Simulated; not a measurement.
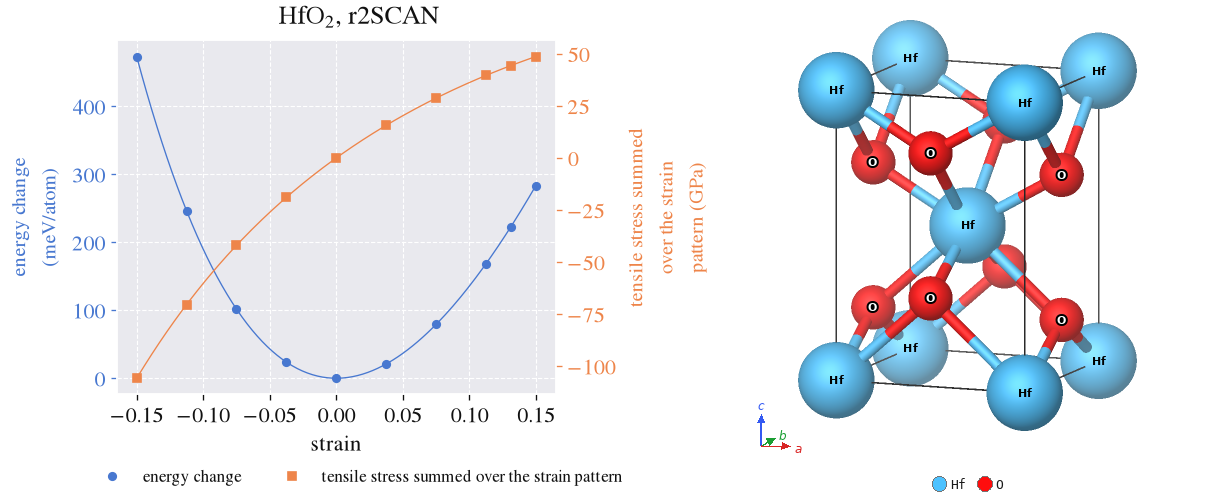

Plotted: energy change and tensile stress summed over the strain pattern against strain for HfO₂, space group P4_2/nmc (No. 137). The cell is drawn beside the plot.

The given structure:
```xyz
6
Lattice="3.5768 0.0000 0.0000 0.0000 3.5768 0.0000 0.0000 0.0000 5.2027" Properties=species:S:1:pos:R:3 pbc="T T T"
Hf    1.7884    1.7884    2.6013
Hf    0.0000    0.0000    0.0000
O     0.0000    1.7884    3.6219
O     1.7884    0.0000    4.1821
O     1.7884    0.0000    1.5808
O     0.0000    1.7884    1.0206
```

Method: homogeneous strain of a crystal along one Voigt pattern with engineering shear, fractional coordinates fixed, by plane-wave density functional theory with PAW datasets, free energies less that of the undisturbed cell; scalar-relativistic. Level: r2SCAN, no spin polarisation.

- wave cutoff: 500 eV
- k mesh: 6×6×6
- occupations: Gaussian
- smearing width: 0.05 eV
- k shift: (0, 0, 0) (mesh steps)
- start: relaxed
- strain pattern: (0, 0, 1, 0, 0, 0) (xx yy zz yz xz xy with engineering shear)

**Is the given structure stable along this path?**

Yes: the energy rises on both sides of the starting structure, which is therefore a minimum along this path.

**Read off the course of the tensile stress summed over the strain pattern.**

It rises from −106 GPa at strain −0.1500 to 49 GPa at 0.1500, and changes sign near 0.000.

**Which elastic constant follows from the slope of the stress, and how large is it?**

The slope of stress against strain at the start, which at zero pressure is the clamped-ion constant C33, is 457 GPa.

Timing: 10 of the runs behind this (r2SCAN single point; inputs of 6 atoms) took 12 to 33 s of wall time each (median 28 s), on 1 to 2 threads of Intel Xeon Platinum 8259CL (Skylake/Cascade Lake) or Intel Xeon at 2.5 GHz (Skylake/Cascade Lake). Launch command of the longest: `dft run input.yaml --threads 1 --pin off --max-ram 2560MiB --backend cpu --events-out ev --progress --plain --runs-dir out`. The hosts were shared, and the program was a development build.
